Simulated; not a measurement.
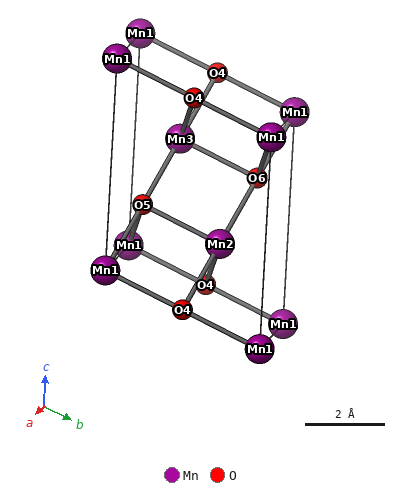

The input geometry of the first run (ball-and-stick view of the reduced cell, seen slightly off an axis; atoms are numbered from 1 in the order of the input). Near neighbours in the crystal (not all of them lie inside the picture): Mn has 6 O at 2.22 Å; O has 6 Mn at 2.22 Å.

**What a change does: single-point calculation on MnO**

System: MnO (Fm-3m, 6 atoms in the cell).
Method of the first run: DFT, PBE, PAW, plane waves, scalar-relativistic.

The structure derives from an entry of the Crystallography Open Database. Text and figures count atoms from 1; the logs count them from 0 in places.

### The input, the first run
```yaml
crystal:
  lattice:
    - [2.21725, 2.21725, 4.4345]
    - [4.4345, 2.21725, 2.21725]
    - [4.4345, 6.65175, 2.21725]
  atoms:
    - { symbol: Mn, position: [0.0, 0.0, 0.0], spin: 4.5, spin_axis: [-4.437, 0.249, -0.705] }
    - { symbol: Mn, position: [0.3333333, 0.6666667, 0.6666667], spin: 4.5, spin_axis: [-0.388, -0.083, 4.482] }
    - { symbol: Mn, position: [0.6666667, 0.3333333, 0.3333333], spin: 4.5, spin_axis: [-2.987, 3.233, -0.934] }
    - { symbol: O, position: [0.0, 0.5, 0.5] }
    - { symbol: O, position: [0.3333333, 0.1666667, 0.1666667] }
    - { symbol: O, position: [0.6666667, 0.8333333, 0.8333333] }
hamiltonian:
  xc: pbe
  pseudopotentials: { kind: paw }
  noncollinear_xc: multicollinear
basis:
  ecutwfc: 420
kpoints:
  mp_grid: { grid: [4, 5, 3] }
scf:
  occupations: { method: fermi_dirac, width: 0.02 }
  lower_state_search: "off"
  max_iter: 150
output:
  forces: true
  stress: true
magnetization:
  noncollinear: true
```

Command:
```bash
dft run input.yaml --threads 4 --pin off --max-ram 9216MiB --backend cpu --events-out ev --progress --plain --runs-dir out
```

Hardware: 4 threads of Arm Neoverse V1, 24 GiB of memory available, shared host.

### Output, shortened to warnings, some set-up lines, iterations and results (the first run)
```
Warning: crystal.symmetry: narrowed to the stabiliser of the k-point mesh — unitary ops 4 → 1; excluded 3 operations that carry a point of the 4×5×3 mesh (shift [0, 0, 0]) off the mesh (the run samples exactly the mesh kpoints.mp_grid names, as under crystal.symmetry.detect: false, and its converged state has the mesh's symmetry, not the crystal's; ε∞, the Born charges and the force constants of …
Basis set: ecut = 420 eV, 1273 PW (Γ), FFT grids on a1−a2, a2−a3, a1+a2−a3, exchange–correlation on 48×60×80 points (8 copies of the dense FFT grid, shifted against one another)
Symmetry: 1 space group operations
k-points: 60
Initial density: superposition of atomic densities (chi_scale 0.1, normalization cell, long waves kept (reshape's long-wave potential 0.00 eV rms))
[...]
SCF iter   1: F=—  HF=-13404.558371 eV  |F-HF|=—  |Δ(HF+E_count)|=         —  Δρ=2.98e-1  dr2=5.44e1  dr2_m=1.25e0  ethr=3.10e-3  |M|=7.70e0 ∫|m|=1.13e1 μB  |m|>n=0.0e0 …
SCF iter   2: F=—  HF=-13398.105030 eV  |F-HF|=—  |Δ(HF+E_count)|=    6.45e0  Δρ=5.09e-2  dr2=1.51e0  dr2_m=5.79e-1  ethr=3.10e-3  |M|=9.39e0 ∫|m|=1.39e1 μB  |m|>n=0.0e0 …
SCF iter   3: F=—  HF=-13398.322689 eV  |F-HF|=—  |Δ(HF+E_count)|=   2.18e-1  Δρ=3.50e-2  dr2=7.32e-1  dr2_m=1.68e-1  ethr=2.40e-3  |M|=9.61e0 ∫|m|=1.41e1 μB  |m|>n=0.0e0 …
SCF iter   4: F=—  HF=-13398.394297 eV  |F-HF|=—  |Δ(HF+E_count)|=   7.16e-2  Δρ=1.59e-2  dr2=7.45e-2  dr2_m=5.27e-2  ethr=1.16e-3  |M|=9.62e0 ∫|m|=1.41e1 μB  |m|>n=0.0e0 …
SCF iter   5: F=—  HF=-13398.558682 eV  |F-HF|=—  |Δ(HF+E_count)|=   1.64e-1  Δρ=1.46e-2  dr2=4.88e-2  dr2_m=4.82e-2  ethr=1.18e-4  |M|=9.66e0 ∫|m|=1.42e1 μB  |m|>n=0.0e0 …
[... 44 lines ...]
SCF iter  50: F=—  HF=-13398.892658 eV  |F-HF|=—  |Δ(HF+E_count)|=   6.96e-6  Δρ=5.57e-5  dr2=4.96e-8  dr2_m=7.64e-7  ethr=9.46e-11  |M|=9.52e-2 ∫|m|=1.37e1 μB  |m|>n=0.0e0 …
SCF iter  51: F=—  HF=-13398.892665 eV  |F-HF|=—  |Δ(HF+E_count)|=   7.42e-6  Δρ=4.71e-5  dr2=7.25e-9  dr2_m=4.81e-7  ethr=7.87e-11  |M|=7.24e-2 ∫|m|=1.37e1 μB  |m|>n=0.0e0 …
SCF iter  52: F=—  HF=-13398.892675 eV  |F-HF|=—  |Δ(HF+E_count)|=   9.94e-6  Δρ=2.50e-5  dr2=9.38e-9  dr2_m=1.96e-7  ethr=1.15e-11  |M|=1.29e-2 ∫|m|=1.37e1 μB  |m|>n=0.0e0 …
SCF iter  53: F=-13398.892675 eV  HF=-13398.892675 eV  |F-HF|=4.97e-8  |Δ(HF+E_count)|=   3.32e-7  Δρ=1.54e-5  dr2=8.94e-9  dr2_m=8.04e-8  ethr=1.15e-11  |M|=2.09e-3 …
SCF 1 converged in 53 iterations: F = -13398.892675 eV  dr2 = 8.94e-9
SCF converged after 53 iterations
Magnetization: |M| = 0.0021 μB,  M = (-0.0004, -0.0004, -0.0020) μB
Absolute magnetization: 13.7278 μB (∫|m|, with the PAW one-centre terms)
  site 0: m = (-2.9670, -2.4694, -1.3163) μB, |m| = 4.0784 μB  (R = 0.91 Å)
  site 1: m = (+2.5584, -1.2597, +2.9157) μB, |m| = 4.0784 μB  (R = 0.91 Å)
  site 2: m = (+0.4082, +3.7287, -1.6011) μB, |m| = 4.0784 μB  (R = 0.91 Å)
  site 3: m = (+0.0023, +0.0020, +0.0010) μB, |m| = 0.0032 μB  (R = 0.91 Å)
  site 4: m = (-0.0020, +0.0010, -0.0023) μB, |m| = 0.0033 μB  (R = 0.91 Å)
  site 5: m = (-0.0003, -0.0030, +0.0012) μB, |m| = 0.0032 μB  (R = 0.91 Å)
Free energy (F): -13398.892675 eV
Harris-Foulkes:  -13398.892675 eV  (|F-HF|=4.97e-8)
Internal energy: -13398.892258 eV  (E = F + TS)
E sigma→0 (E₀):  -13398.892467 eV
Entropy (-TS):   -0.000417 eV (-0.069 meV/atom)
Fermi energy:    13.602606 eV
--- Per-component energies (eV) ---
  E_band       = -735.381556
  E_kinetic    = 1422.605391
  E_local      = -6667.439858  (includes V_loc(G=0)·N_el)
  E_nonlocal   = 907.855159
  E_hartree    = 2674.055870
  E_xc         = -553.992262
  E_vxc        = -707.694481  (∫ρ·V_xc dr)
  E_paw        = -4397.958608  (= ΣΔE_a)
  E_vpaw       = -1038.830367  (= ΣTr[D̂ρ^β])
  E_aug_tail   = 0.007130  (compensation charges beyond the density's cutoff)
  E_ewald      = -6784.025080
  E_smearing   = -0.000417  (= −TS)
  E_closure    = 0.000000  (closes the sum)
  Σ components = -13398.892675   (vs F -13398.892675, Δ=0.00e0)
--- Forces (eV/Å), atoms counted from 1 ---
  atom   1  Mn    -0.00000946    -0.00000026    -0.00000927
  atom   2  Mn    -0.00000464     0.00000011    -0.00000457
  atom   3  Mn     0.00001408     0.00000039     0.00001380
  atom   4  O      0.00000201     0.00000019     0.00000227
  atom   5  O      0.00000475     0.00000009     0.00000511
  atom   6  O     -0.00000685    -0.00000030    -0.00000739
  max |Σ_I F_I| component: 2.26e-7 eV/Å
--- Stress (GPa, compression-positive) ---
        1.322872      -0.009273      -1.248540
       -0.009273       0.669893      -0.013586
       -1.248539      -0.013586       1.259007
  P = ⅓ Tr σ = 1.0839 GPa (10.839 kbar)
```

For the second run the input was changed thus:
```diff
-    - { symbol: Mn, position: [0.0, 0.0, 0.0], spin: 4.5, spin_axis: [-4.437, 0.249, -0.705] }
-    - { symbol: Mn, position: [0.3333333, 0.6666667, 0.6666667], spin: 4.5, spin_axis: [-0.388, -0.083, 4.482] }
-    - { symbol: Mn, position: [0.6666667, 0.3333333, 0.3333333], spin: 4.5, spin_axis: [-2.987, 3.233, -0.934] }
+    - { symbol: Mn, position: [0.0, 0.0, 0.0], spin: 4.5, spin_axis: [1.539, 0.0, 4.229] }
+    - { symbol: Mn, position: [0.3333333, 0.6666667, 0.6666667], spin: 4.5, spin_axis: [1.539, 0.0, -4.229] }
+    - { symbol: Mn, position: [0.6666667, 0.3333333, 0.3333333], spin: 4.5, spin_axis: [1.539, 0.0, -4.229] }
```

How does the second run compare with the first run?

With the same functional and potentials, the second run lies 7.7 meV per atom higher. The net moment of the cell goes from 0.00 to 5.00 μB. The pressure goes from 1.08 to 1.56 GPa. The largest force goes from 0.000 to 0.108 eV/Å. The SCF takes 22 iterations against 53. The irreducible k-points go from 60 to 31. On the same kind of shared host the second run took about 0.21 times as long.

### Output, shortened to warnings, some set-up lines, iterations and results (the second run)
```
Warning: crystal.symmetry: narrowed to the stabiliser of the k-point mesh — unitary ops 8 → 2, anti-unitary 8 → 2; excluded 12 operations that carry a point of the 4×5×3 mesh (shift [0, 0, 0]) off the mesh (the run samples exactly the mesh kpoints.mp_grid names, as under crystal.symmetry.detect: false, and its converged state has the mesh's symmetry, not the crystal's; ε∞, the Born charges and …
Basis set: ecut = 420 eV, 1273 PW (Γ), FFT grids on a1−a2, a2−a3, a1+a2−a3, exchange–correlation on 48×60×80 points (8 copies of the dense FFT grid, shifted against one another)
Symmetry: 2 space group operations + 2 with time reversal
k-points: 31 of 60
Initial density: superposition of atomic densities (chi_scale 0.1, normalization cell, long waves kept (reshape's long-wave potential 0.00 eV rms))
[...]
SCF iter   1: F=—  HF=-13404.605781 eV  |F-HF|=—  |Δ(HF+E_count)|=         —  Δρ=2.99e-1  dr2=5.49e1  dr2_m=1.19e0  ethr=3.10e-3  |M|=5.32e0 ∫|m|=1.11e1 μB  |m|>n=0.0e0 …
SCF iter   2: F=—  HF=-13398.195377 eV  |F-HF|=—  |Δ(HF+E_count)|=    6.41e0  Δρ=6.34e-2  dr2=1.54e0  dr2_m=6.57e-1  ethr=3.10e-3  |M|=6.70e0 ∫|m|=1.39e1 μB  |m|>n=0.0e0 …
SCF iter   3: F=—  HF=-13398.364126 eV  |F-HF|=—  |Δ(HF+E_count)|=   1.69e-1  Δρ=3.46e-2  dr2=6.99e-1  dr2_m=1.10e-1  ethr=2.44e-3  |M|=6.72e0 ∫|m|=1.40e1 μB  |m|>n=0.0e0 …
SCF iter   4: F=—  HF=-13398.483862 eV  |F-HF|=—  |Δ(HF+E_count)|=   1.20e-1  Δρ=1.55e-2  dr2=7.90e-2  dr2_m=2.96e-2  ethr=1.11e-3  |M|=6.68e0 ∫|m|=1.40e1 μB  |m|>n=0.0e0 …
SCF iter   5: F=—  HF=-13398.633097 eV  |F-HF|=—  |Δ(HF+E_count)|=   1.49e-1  Δρ=1.01e-2  dr2=3.20e-2  dr2_m=1.91e-2  ethr=1.25e-4  |M|=6.66e0 ∫|m|=1.40e1 μB  |m|>n=0.0e0 …
[... 13 lines ...]
SCF iter  19: F=—  HF=-13398.846189 eV  |F-HF|=—  |Δ(HF+E_count)|=   4.34e-5  Δρ=5.43e-4  dr2=1.02e-6  dr2_m=4.50e-5  ethr=5.11e-9  |M|=5.00e0 ∫|m|=1.39e1 μB  |m|>n=0.0e0 …
SCF iter  20: F=—  HF=-13398.846198 eV  |F-HF|=—  |Δ(HF+E_count)|=   8.88e-6  Δρ=1.25e-4  dr2=1.33e-7  dr2_m=3.52e-6  ethr=1.62e-9  |M|=5.00e0 ∫|m|=1.39e1 μB  |m|>n=0.0e0 …
SCF iter  21: F=—  HF=-13398.846197 eV  |F-HF|=—  |Δ(HF+E_count)|=   2.47e-7  Δρ=5.91e-5  dr2=4.88e-8  dr2_m=5.83e-7  ethr=1.59e-10  |M|=5.00e0 ∫|m|=1.39e1 μB  |m|>n=0.0e0 …
SCF iter  22: F=-13398.846197 eV  HF=-13398.846197 eV  |F-HF|=7.12e-9  |Δ(HF+E_count)|=   9.59e-8  Δρ=2.21e-5  dr2=2.88e-8  dr2_m=8.84e-8  ethr=7.75e-11  |M|=5.00e0 …
SCF 1 converged in 22 iterations: F = -13398.846197 eV  dr2 = 2.88e-8
SCF converged after 22 iterations
Magnetization: |M| = 5.0000 μB,  M = (+0.7347, +0.0000, -4.9457) μB
Absolute magnetization: 13.9181 μB (∫|m|, with the PAW one-centre terms)
  site 0: m = (-0.5900, +0.0000, +3.9917) μB, |m| = 4.0350 μB  (R = 0.91 Å)
  site 1: m = (+0.6022, -0.0000, -4.0639) μB, |m| = 4.1083 μB  (R = 0.91 Å)
  site 2: m = (+0.6022, -0.0000, -4.0639) μB, |m| = 4.1083 μB  (R = 0.91 Å)
  site 3: m = (+0.0141, +0.0000, -0.0946) μB, |m| = 0.0956 μB  (R = 0.91 Å)
  site 4: m = (+0.0133, -0.0000, -0.0894) μB, |m| = 0.0903 μB  (R = 0.91 Å)
  site 5: m = (+0.0133, -0.0000, -0.0894) μB, |m| = 0.0903 μB  (R = 0.91 Å)
Free energy (F): -13398.846197 eV
Harris-Foulkes:  -13398.846197 eV  (|F-HF|=7.12e-9)
Internal energy: -13398.845627 eV  (E = F + TS)
E sigma→0 (E₀):  -13398.845912 eV
Entropy (-TS):   -0.000570 eV (-0.095 meV/atom)
Fermi energy:    13.546820 eV
--- Per-component energies (eV) ---
  E_band       = -735.471809
  E_kinetic    = 1422.571472
  E_local      = -6667.241854  (includes V_loc(G=0)·N_el)
  E_nonlocal   = 907.911755
  E_hartree    = 2673.881546
  E_xc         = -554.037041
  E_vxc        = -707.758864  (∫ρ·V_xc dr)
  E_paw        = -4397.913553  (= ΣΔE_a)
  E_vpaw       = -1038.730371  (= ΣTr[D̂ρ^β])
  E_aug_tail   = 0.007127  (compensation charges beyond the density's cutoff)
  E_ewald      = -6784.025080
  E_smearing   = -0.000570  (= −TS)
  E_closure    = -0.000000  (closes the sum)
  Σ components = -13398.846197   (vs F -13398.846197, Δ=0.00e0)
--- Forces (eV/Å), atoms counted from 1 ---
  atom   1  Mn     0.00000000     0.00000000     0.00000000
  atom   2  Mn     0.07888841     0.00213014     0.07381218
  atom   3  Mn    -0.07888841    -0.00213014    -0.07381218
  atom   4  O      0.00000000     0.00000000     0.00000000
  atom   5  O     -0.06664265     0.00089011    -0.06643705
  atom   6  O      0.06664265    -0.00089011     0.06643705
  max |Σ_I F_I| component: 0.00e0 eV/Å
--- Stress (GPa, compression-positive) ---
        1.838283      -0.008046      -1.134663
       -0.008046       1.076121      -0.006051
       -1.134663      -0.006051       1.763573
  P = ⅓ Tr σ = 1.5593 GPa (15.593 kbar)
```

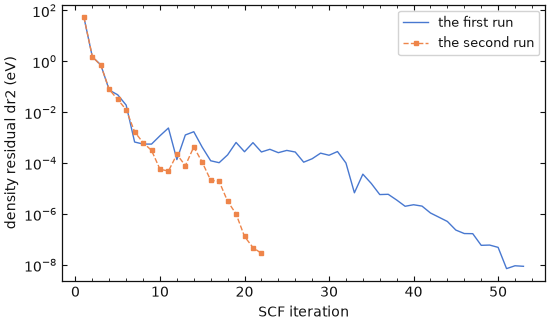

Convergence of the two runs: density residual dr2 against the SCF iteration. The first run takes 53 iterations in all, and the second run takes 22.

### The two runs side by side

| quantity | the first run | the second run |
| --- | --- | --- |
| outcome | converged | converged |
| free energy per atom (eV) | −2233.1488 | −2233.1410 |
| net moment of the cell (μB) | 0.00 | 5.00 |
| absolute moment of the cell (μB) | 13.73 | 13.92 |
| pressure (GPa) | 1.08 | 1.56 |
| largest force (eV/Å) | 0.000 | 0.108 |
| SCF iterations | 53 | 22 |
| irreducible k-points | 60 | 31 |
| plane waves at Γ | 1273 | 1273 |
| wall time (shared host) | 2.2 min | 27 s |

For both runs: Warnings: the k-point mesh lowers the symmetry that the run can use. The k-point mesh may be coarse for a cell of this size, so the results may not be converged.
